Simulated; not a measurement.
# CuO: what the electrons do

Space group C2/c; the calculation finds a residual pressure of about 8 GPa at this fixed cell; spin-polarised. Net moment 1.9 μB in the 4-atom cell of the calculation; not all magnetic orders were tried. Effective Hubbard U: 4.0 eV on Cu d.

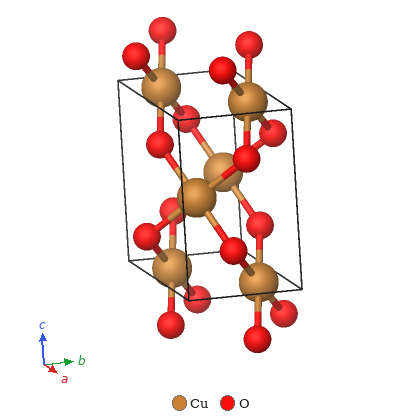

The conventional cell.

Input file:

```
crystal:
  lattice:
    - [2.34185, -1.7113, 0.0]
    - [2.34185, 1.7113, 0.0]
    - [-0.8500274268, 0.0, 5.0578693947]
  atoms:
    - { symbol: Cu, position: [0.0, 0.5, 0.0], spin: 1.0 }
    - { symbol: Cu, position: [0.5, 0.0, 0.5], spin: 1.0 }
    - { symbol: O, position: [0.5816, 0.4184, 0.25] }
    - { symbol: O, position: [0.4184, 0.5816, 0.75] }
magnetization:
  spin_polarized: true
basis:
  ecutwfc: 420
  fft_grid_basis: typed
kpoints:
  mp_grid: { grid: [10, 10, 6] }
hamiltonian:
  xc: pbe
  hubbard: { sites: [{ species: Cu, l: d, u_eff: 4.0 }] }
scf:
  occupations: { method: gaussian, width: 0.05 }
output:
  forces: true
  stress: true
  eigenvalues: true
  bader: true
  write_density: true
  volumetric_format: npy
  populations: true
  elf: true
```

Run with:

```sh
dft run input.yaml --threads 2 --pin off --max-ram 4096MiB --backend cpu --events-out ev --progress --plain --runs-dir out
```

The picture shows the conventional cell (a = 4.68 Å, b = 3.42 Å, c = 5.13 Å, α = 90.00°, β = 99.54°, γ = 90.00°).

These are results of DFT PBE+U, scalar-relativistic, plane waves, PAW, not measurements.

Core electrons are frozen (PAW), so the maps are meaningful between the atoms, not at the nuclei.

### 1. Bonding charge

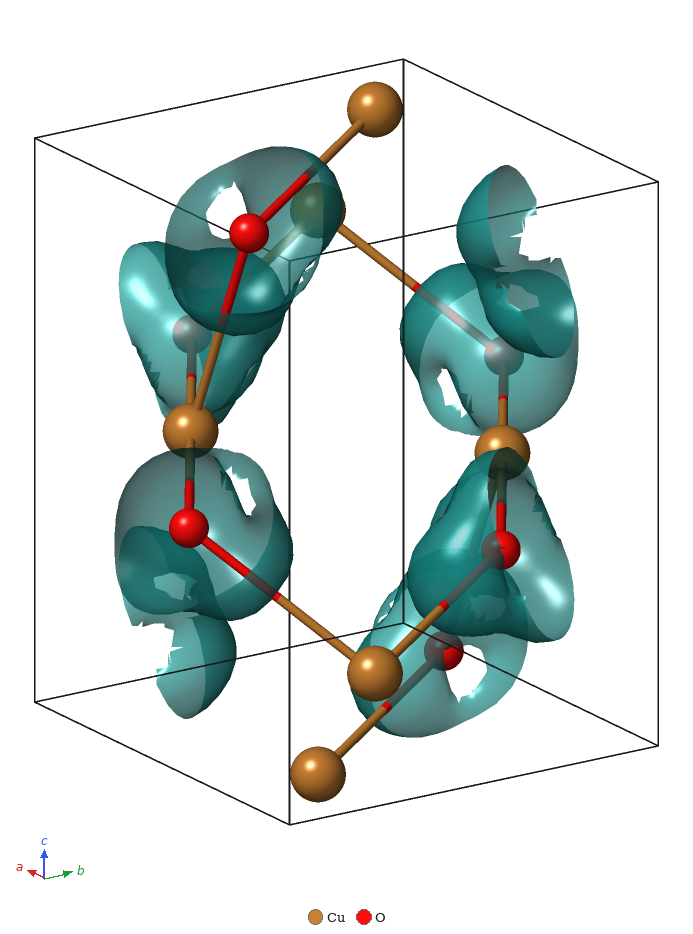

Density of the crystal less the sum of free-atom densities: teal surfaces at +0.1, none at −0.1 e/Å³, in the conventional cell seen at an oblique angle (the regions close to the nuclei are left out). Cores are masked to 0.9 Å (Cu) and 0.6 Å (O).

What does the deformation density say about the bonding?

Answer. Cu–O (1.95 Å): Δρ is +0.05 e/Å³ at the midpoint (close to a masked core, so read it with care).
Cu–Cu (2.90 Å): Δρ is −0.012 e/Å³ at the midpoint.
Over the whole cell, outside the masked cores, the largest gain lies at the edge of the masked core of O, and the largest loss lies at the edge of the masked core of Cu.
In all about 0.24 e an atom is rearranged against the free atoms.
Bader charges: Cu +1.06 and O −1.06 e.

### 2. States by energy

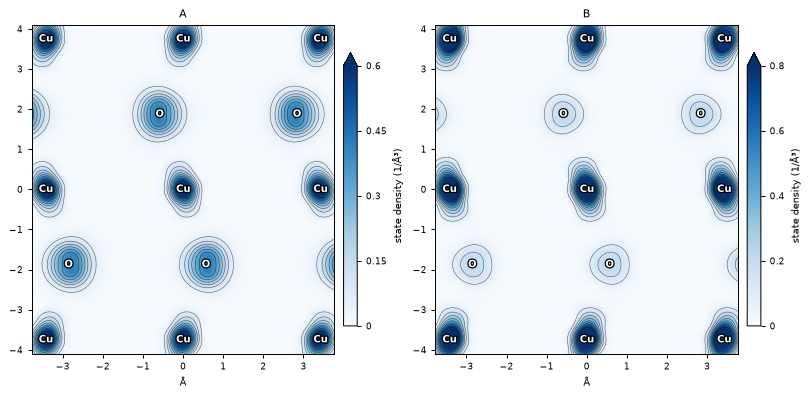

CuO: densities of the states in two energy windows, on the (101) plane of the conventional cell.

Match the panels to the energy ranges (zero at the Fermi level): −1.2 to 0.0 eV and 0.0 to +1.2 eV.

Answer. Panel A: −1.2 to 0.0 eV, the filled states just under the Fermi level, mainly O 2p (70 %) and Cu 3d (30 %).
Panel B: 0.0 to +1.2 eV, the empty states just over the Fermi level, mainly Cu 3d (60 %) and O 2p (35 %).
The characters are Löwdin shares on a minimal set of atomic orbitals.

### 3. Doping

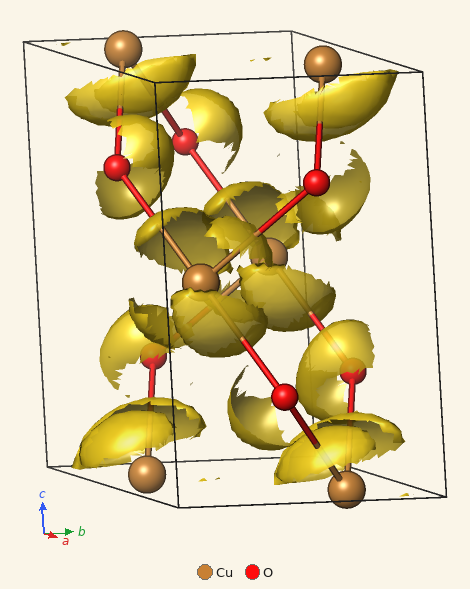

Where the extra electron sits when 0.5 electron is added to the 4-atom cell of the calculation (uniform compensating background, atoms fixed); the change of density for each carrier, counted positive where the carrier is: yellow surfaces at +0.03, none at −0.03 1/Å³, in the conventional cell seen slightly off an axis (the regions close to the nuclei are left out). Cores are masked to 0.9 Å (Cu) and 0.6 Å (O).

On which atoms does the carrier sit?

Answer. Summed over atomic cells sized by the Bader volumes, the added electron divides as Cu about 65 % and O about 35 %; the most favoured element is Cu, which fills 50 % of the volume. Over the whole cell, outside the cores, it is densest at the edge of the masked core of Cu. The counter-flow of charge adds up to under 0.1 e for each carrier. These are shares of the net change, screening included; the states that take the carrier can be more concentrated. This is very heavy doping, far beyond the dilute limit. The cell's moment goes from 1.91 to 1.47 μB.

### 4. Change of volume

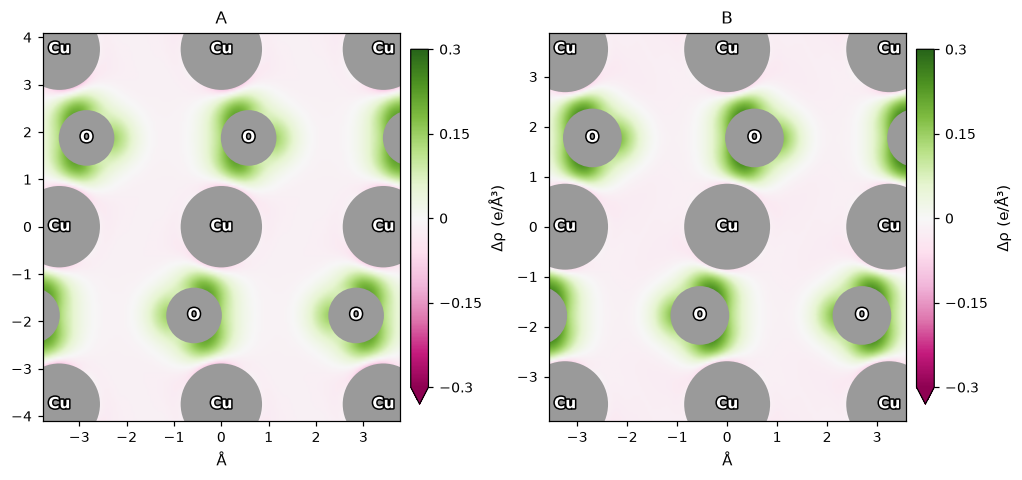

CuO: deformation density on the (101) plane of the conventional cell at two volumes, with the same fractional coordinates and one colour scale. Grey discs cover the cores.

How do the two volumes compare, and how does the bonding charge respond?

Answer. A is the larger cell: B has 85 % of the volume of A.
The pressure is 8 GPa in A and 53 GPa in B.
Bader charges in A: Cu +1.06 and O −1.06 e; in B: Cu +1.07 and O −1.07 e.
The rearranged charge is 0.24 e an atom in A and 0.23 e in B.
The net moment is 1.91 μB a cell in A and 1.80 μB in B.
The scaled cell isn't relaxed: forces reach 0.6 eV/Å.

### 5. Another level of theory

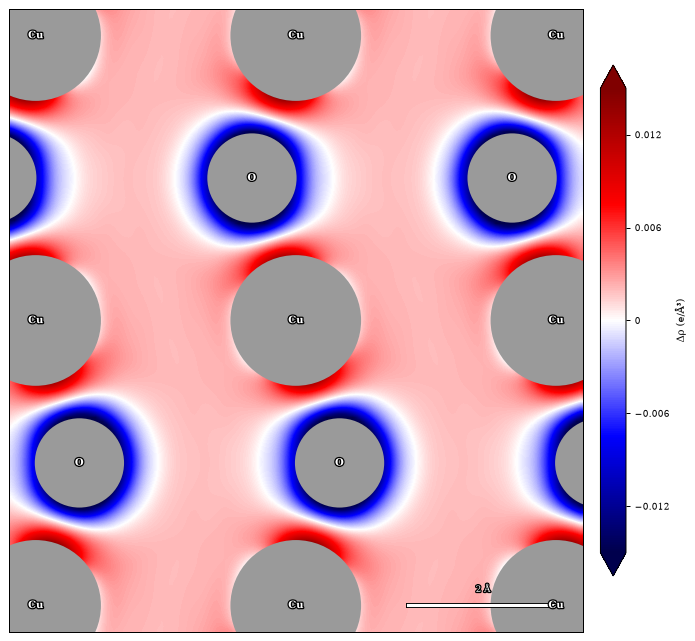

CuO: difference of two self-consistent densities at the same geometry, ρ(PBEsol+U) − ρ(PBE+U), on the (101) plane of the conventional cell. Grey discs cover the cores, where the PAW densities can't be compared. Cores are masked to 0.9 Å (Cu) and 0.6 Å (O).

Both runs: unnamed code, scalar-relativistic, plane waves and PAW, same cutoff, k-points and PAW files (made with PBE).

How does the change of level move the electrons?

Answer. Against PBE+U, and outside the masked cores, the largest gain lies at the edge of the masked core of Cu, and the largest loss lies at the edge of the masked core of O.
Bader charges are Cu +1.06 and O −1.06 e with PBE+U and Cu +1.02 and O −1.02 e with PBEsol+U.
At this volume the pressure is 8 GPa with PBE+U and 0 GPa with PBEsol+U.
The integrated |spin density| goes from 2.0 to 1.8 μB in the cell of the calculation, and part of the map comes from this change.

### 6. Moving an atom

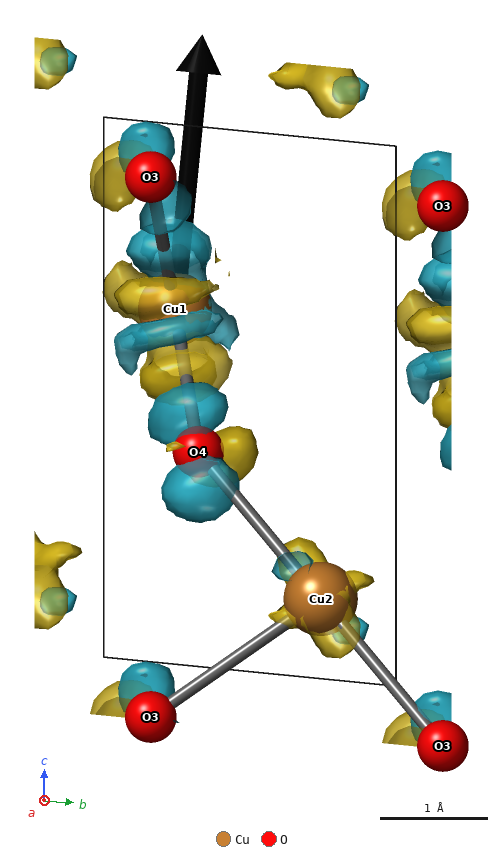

Cu1 was moved by 0.05 Å roughly along [0 0 1] in the axes of the cell drawn (arrow, not to scale). Change of the density less the rigid motion of the neutral atom's own density: yellow surfaces at +0.015 and cyan ones at −0.015 e/Å³, in the cell of the calculation (origin moved) seen along the a axis.

How do the electrons respond beyond following the atom?

Answer. About 0.07 e is rearranged in the cell. Outside the cores the largest gain lies at the edge of the masked core of Cu, and the largest loss lies at the edge of the masked core of O.

How much does the computed force on the atom change?

Answer. The force on it changes by 0.90 eV/Å along the move, against it: a stiffness of about 18 eV/Å² for this sublattice shift.

### 7. Putting it together

Charge passes from Cu (Pauling electronegativity 1.90) to O (3.44), the direction that the scale predicts; the Bader charges fall short of whole formal charges, as they usually do. The two pressures give a mean stiffness −ΔP/Δln V of about 276 GPa over this range, with the atoms held at their fractional positions.

Run times: 6 timed runs behind this (inputs of 4 atoms) took 13 s to 7.3 min of wall time each (median 2.2 min), on 2 threads of Intel Xeon Platinum 8259CL (Skylake/Cascade Lake). The hosts were shared, so the times are rough. The program was a development build.
